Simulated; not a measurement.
Misses of the computed equilibrium volume against measured values for 8 crystals, in order of the measured value (9.34 to 34.16 Å³/atom). Calculated with an electronic-structure code for static lattices; spin-orbit coupling is off unless named.

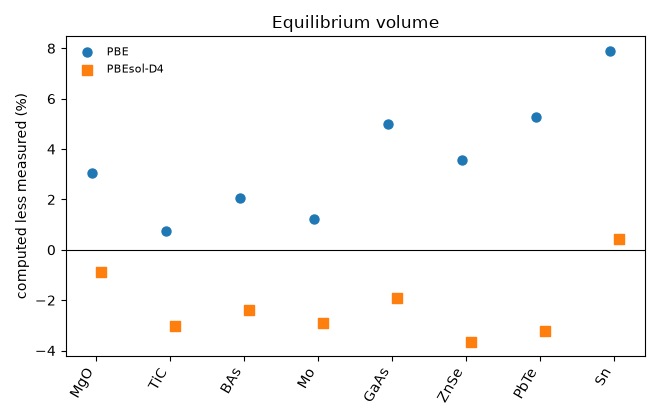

Read the plot: how do the levels err?

Answer. PBEsol-D4 lies closest. Mean absolute errors: PBEsol-D4 2.3, PBE 3.6 %; mean signed errors: PBE +3.6, PBEsol-D4 -2.2. The worst miss is PBE on Sn (+7.9). Measured values as reported or quoted in pmc:8230697, doi:10.3390/ma14123222; arxiv:1807.05012; pmc:9320402, doi:10.3390/ma15145002; pmc:10405594, doi:10.1107/S1600576723004302; pmc:10701875, doi:10.1021/acsomega.3c06502; arxiv:1906.04101; arxiv:1703.07488; pmc:5456621, doi:10.3390/ma9100834.

Time and hardware: 16 timed runs behind this took 13 s to 3.4 min of wall time each (median 25 s), on one thread of various AMD EPYC, Arm Neoverse and Intel Xeon processors. The hosts were shared, so the times are rough. The program was a development build.
